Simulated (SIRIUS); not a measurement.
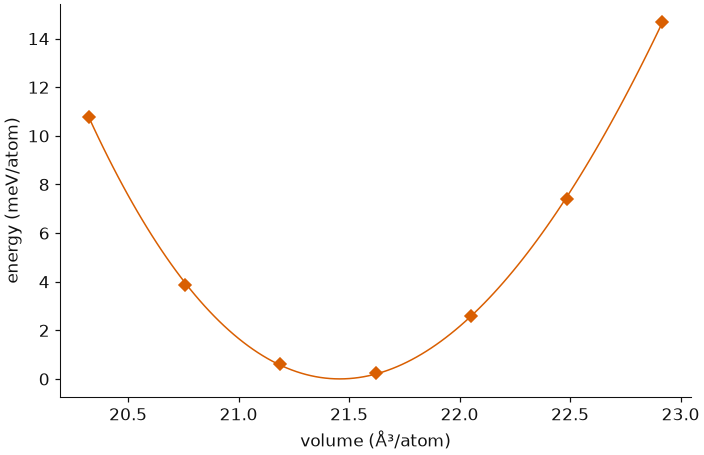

The plot gives the computed energy against volume for Mg₂Ge, space group Fm-3m (No. 225).

Structure:
```xyz
3
Lattice="0.0000 3.1890 3.1890 3.1890 0.0000 3.1890 3.1890 3.1890 0.0000" Properties=species:S:1:pos:R:3 pbc="T T T"
Ge    0.0000    0.0000    0.0000
Mg    4.7835    4.7835    4.7835
Mg    1.5945    1.5945    1.5945
```

Calculation (SIRIUS 7.12.0): all-electron LAPW DFT, no spin polarisation; energies at scaled volumes of the given cell, shape and fractions fixed, counted from the fit's minimum, third-order Birch-Murnaghan fit. Level: PBEsol.

k mesh 7×7×7; occupations Fermi–Dirac; smearing width 0.05 eV; potentials all electron FP LAPW; program settings basis apw+lo standard, gk cutoff 3.5 1/bohr, pw cutoff 20 1/bohr.

Q: Give the fitted equation-of-state parameters.

A: A third-order Birch–Murnaghan fit gives V0 = 21.46 Å³/atom, B0 = 52.6 GPa and B′ = 3.8.

The PBEsol equation of state behind this (3 atoms in its input) took 4.9 min on one thread of Intel Xeon 6975P-C (Granite Rapids). The host was shared, so the time is rough.
